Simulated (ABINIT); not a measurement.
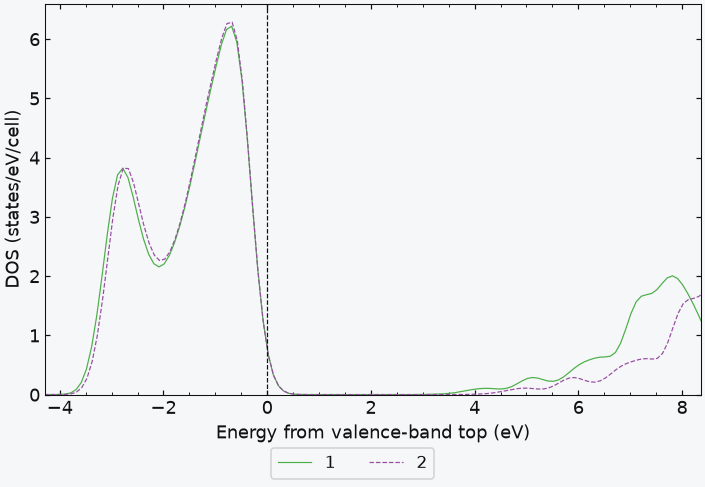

Total densities of states of wurtzite MgO, space group P6_3mc, 4 atoms in the cell (a = 3.308 Å, c = 4.983 Å (hexagonal axes)), by two methods on the same cell. The DOS curves are built from the levels of the k mesh with Gaussians 0.55 eV wide, which also blur the band edges; ripples of that width can come from the mesh. Each is counted from its own valence-band top.

Which curve is which? The methods: r2SCAN, LDA.

1 is LDA; 2 is r2SCAN. LDA gives a gap of 3.36 eV and r2SCAN gives a gap of 4.14 eV.

Settings. LDA: JTH PAW LDA v2.0, no spin polarisation, no spin-orbit coupling, 9×9×6 k mesh, 626 eV cutoff, Fermi-Dirac smearing of 0.05 eV (ABINIT). r2SCAN: JTH PAW PBE v2.0, no spin polarisation, no spin-orbit coupling, 9×9×6 k mesh, 762 eV cutoff, Fermi-Dirac smearing of 0.05 eV (ABINIT 10.8.3 (patched build)).

Gaps are the smallest over all k points computed. The cell is at −4 GPa in LDA and −0 GPa in r2SCAN. LDA, GGA and most meta-GGA functionals understate gaps. The usual form of MgO is rocksalt. r2SCAN: the PAW data sets were made with another functional.

Wall times with 4 atoms in the input: LDA band structure, 46 s; r2SCAN band structure, 2.8 min. They ran on one thread of AMD EPYC 9R45 (Zen 5). Launch command: `abinit run.abi > log 2>&1`. This isn't a like-for-like benchmark. The hosts were shared, so the times are rough.
